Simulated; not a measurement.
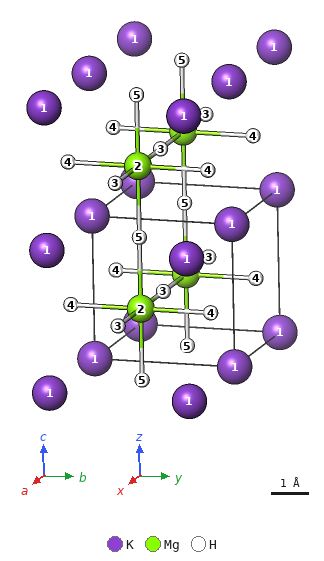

Energy scan for solid KMgH₃ (Pm-3m), in which the cell is strained in shear in the yz plane, with the atoms kept at their fractional coordinates. x, y and z are the Cartesian axes of the input. The picture shows the reference cell. The picture is a ball-and-stick view of the cell of the calculation, repeated 2 × 1 × 2 with one cell outlined, seen along the a axis, with a slight tilt.

Level of theory: DFT LDA, scalar-relativistic, plane waves, PAW. Set-up: plane-wave cutoff 420 eV; k-point mesh 8 × 8 × 8; occupations gaussian; smearing width 0.05 eV; no spin polarisation. Energies (free energies at the smearing named) are counted from the cell as listed in its source, which wasn't relaxed.

The input:
```yaml
crystal:
  lattice:
    - [4.025, 0.0, 0.0]
    - [0.0, 4.025, 0.0]
    - [0.0, 0.0, 4.025]
  atoms:
    - { symbol: K, position: [0.0, 0.0, 0.0] }
    - { symbol: Mg, position: [0.5, 0.5, 0.5] }
    - { symbol: H, position: [0.0, 0.5, 0.5] }
    - { symbol: H, position: [0.5, 0.0, 0.5] }
    - { symbol: H, position: [0.5, 0.5, 0.0] }
basis:
  ecutwfc: 420
kpoints:
  mp_grid: { grid: [8, 8, 8] }
hamiltonian:
  xc: lda
scf:
  occupations: { method: gaussian, width: 0.05 }
output:
  forces: true
  stress: true
  eigenvalues: true
  write_density: true
  write_potential: true
  elf: true
  volumetric_format: npy
```

Launched with:
```bash
dft run input.yaml --threads 1 --pin off --max-ram 2560MiB --backend cpu --events-out ev --progress --plain --runs-dir out
```

Predict the energy profile (the strain: −0.0200, −0.0150, −0.0100, −0.0050, 0.0000, 0.0025, 0.0050, 0.0075, 0.0100, 0.0125, 0.0150, 0.0175, 0.0200).

| engineering shear strain | energy change (meV/atom) |
| --- | --- |
| −0.0200 | 0.56 |
| −0.0150 | 0.32 |
| −0.0100 | 0.14 |
| −0.0050 | 0.04 |
| 0.0000 | 0.00 |
| 0.0025 | 0.01 |
| 0.0050 | 0.04 |
| 0.0075 | 0.08 |
| 0.0100 | 0.14 |
| 0.0125 | 0.22 |
| 0.0150 | 0.32 |
| 0.0175 | 0.43 |
| 0.0200 | 0.56 |

Points that are alike by symmetry were computed once.

Of the computed points the lowest is at the strain 0.00, 0.00 meV/atom. The unrelaxed reference is under a pressure of −2.9 GPa. The distortion takes the space group from Pm-3m to Cmmm. At the strain −0.02 the cell of the drawing goes α 90.0° → 91.1°.

Time and hardware: 9 of the runs behind this (LDA single point; inputs of 5 atoms) took 3.5 to 9.4 s of wall time each (median 6.3 s), on one thread of Arm Neoverse V1. The hosts were shared, and the program was a development build.
